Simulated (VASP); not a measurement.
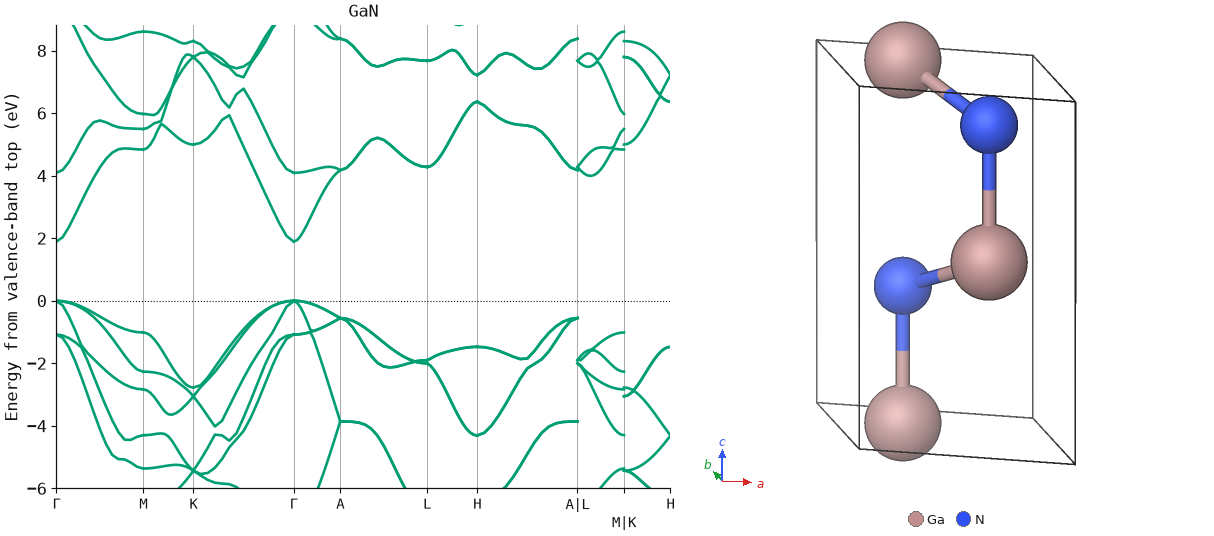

Band structure, beside the structure. Energies are counted from the top of the valence band.

System: wurtzite GaN, space group P6_3mc (No. 186), 4 atoms in the cell.

```xyz
4
Lattice="3.1884 0.0000 0.0000 -1.5942 2.7612 0.0000 0.0000 0.0000 5.1562" Properties=species:S:1:pos:R:3 pbc="T T T"
Ga    1.5942    0.9204    2.5841
Ga    0.0000    1.8408    0.0060
N     1.5942    0.9204    4.5314
N     0.0000    1.8408    1.9533
```

Computed with VASP: PBEsol, VASP PAW PBE potentials, release 64 (Ga_d, N), no spin polarisation, no spin-orbit coupling, 3×3×2 k mesh, 520 eV cutoff.

> Read off the fundamental gap and say whether it is direct.

The material is gapped. The gap along this path is 1.89 eV and direct: both edges lie at Γ.

> How many bands meet at the valence-band top?

Two bands meet at the valence-band top at Γ: it is doubly degenerate (spin aside). The next level lies only 0.01 eV lower.

> How much do the top valence band and the lowest conduction band disperse along the path?

The top valence band spans 2.9 eV and the lowest conduction band 4.7 eV.

> What are the direct gaps at Γ, M and H?

The direct gaps are 1.89 eV at Γ, 5.85 eV at M and 7.84 eV at H.

The k mesh is coarse (spacing up to 0.76 Å⁻¹), so the values aren't converged. The PAW data sets were made with another functional. LDA, GGA and most meta-GGA functionals understate gaps. The cell was derived from a database entry in an earlier step, so it needn't be the measured one.

Cost: the PBEsol band structure behind this (4 atoms in its input) took 67 s of wall time on one MPI rank of AMD EPYC 7R13 (Zen 3). The command was `mpirun -np 1 vasp_std > vasp.out`. The host was shared with other jobs, which can slow a run.
